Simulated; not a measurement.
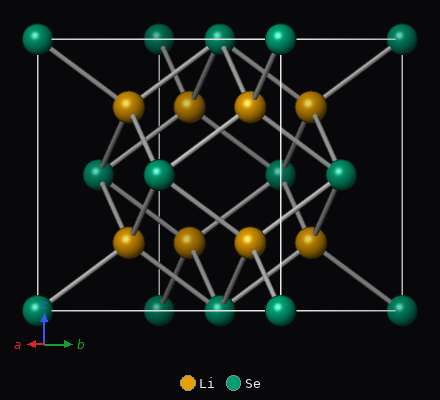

Li2Se (Fm-3m, No. 225): a calculation's input that goes back to an entry of the Crystallography Open Database (an earlier step may have relaxed or displaced it).

Space group Fm-3m (No. 225). a = 6.049 Å, b = 6.049 Å, c = 6.049 Å, α = 90.00°, β = 90.00°, γ = 90.00°
```json
{"atom": "Li", "site": "8c", "symmetry": "-43m", "x": "0.2500", "y": "0.7500", "z": "0.7500"}
{"atom": "Se", "site": "4a", "symmetry": "m-3m", "x": "0.0000", "y": "0.0000", "z": "0.0000"}
```

Q: What will a Z-contrast image along [210] show? Simulation: incoherent imaging, intensity Z^1.6 per atom, probe width 0.76 Å, thin sample. The probe carries 25 % of its weight in a tail 2.5 times as wide. The speckle of an amorphous layer was added.

A: The columns repeat on a rectangular net of 1.35 × 3.02 Å (plane group p2mm). The brightest columns hold 1 Se per repeat. The Li columns make no clear peak of their own: they are too faint or too near a brighter column. The shortest distance between visible columns is 1.35 Å in projection (between Se columns). Along the beam the structure repeats every 13.53 Å.

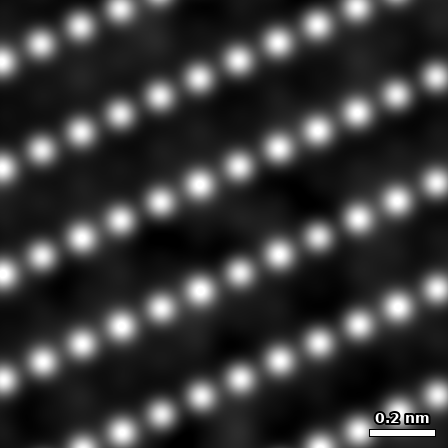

The simulated image.

Time and hardware: the PBEsol single point behind this (3 atoms in its input) took 5.5 s of wall time on 4 threads of Intel Xeon at 2.5 GHz (Skylake/Cascade Lake). Launch command: `dft run input.yaml --threads 4 --pin off --max-ram 7168MiB --backend cpu --events-out ev --progress --plain --runs-dir out`. The host was shared, so the time is rough. The program was a development build.
